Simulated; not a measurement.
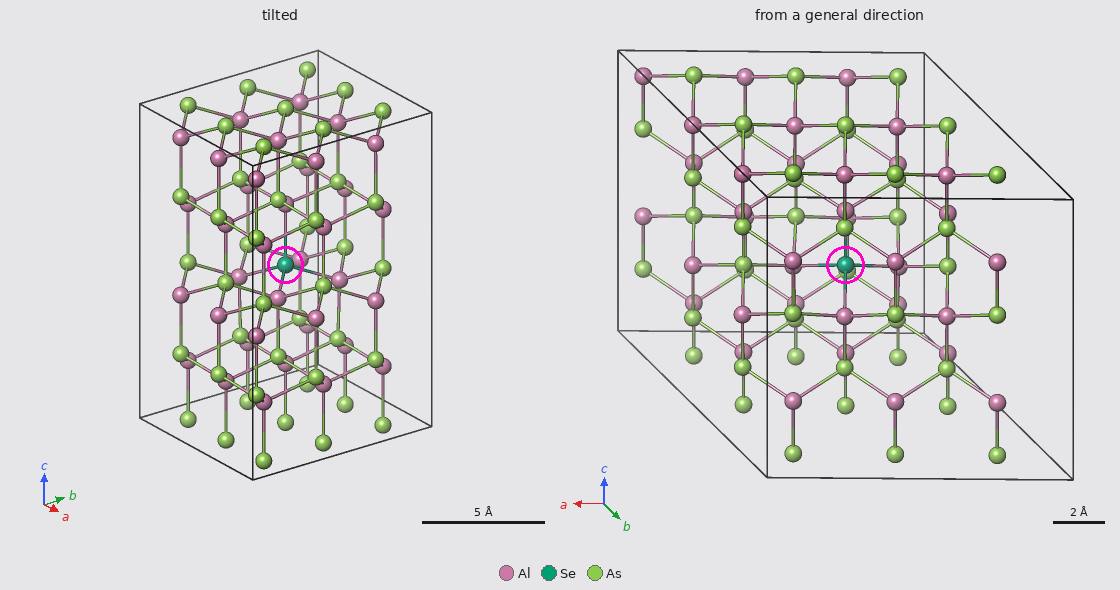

Ball-and-stick drawing of the structure, looking slightly off an axis and from a general direction. The lines enclose the supercell; boundary atoms appear with their images. The host is AlAs, in a cell of 72 sites, and the cell is neutral. A ring marks the defect's site.

Q: Which defect is modelled here, and what are its neighbours?

A: Selenium on an arsenic site (a substitutional impurity). It is bonded to four Al in a tetrahedral arrangement at about 2.6 Å.

Setup: DFT PBE, scalar-relativistic, plane waves, PAW; a kinetic-energy cutoff of 420 eV, a 1×1×1 mesh of k-points, Gaussian smearing of 0.01 eV, collinear spins.

Q: Does the defective cell carry a moment?

A: Yes, a net moment of 1.0 μB per cell in this solution.

The atoms were relaxed in the host's cell with DFT PBE, scalar-relativistic, plane waves, PAW.

Cost: a run of the PBE relaxation behind this (72 atoms in its input) took 3.2 min of wall time on 4 threads of Arm Neoverse V1, with a peak memory of 3.7 GiB. The machine was shared, so the time is rough. The program was a development build.
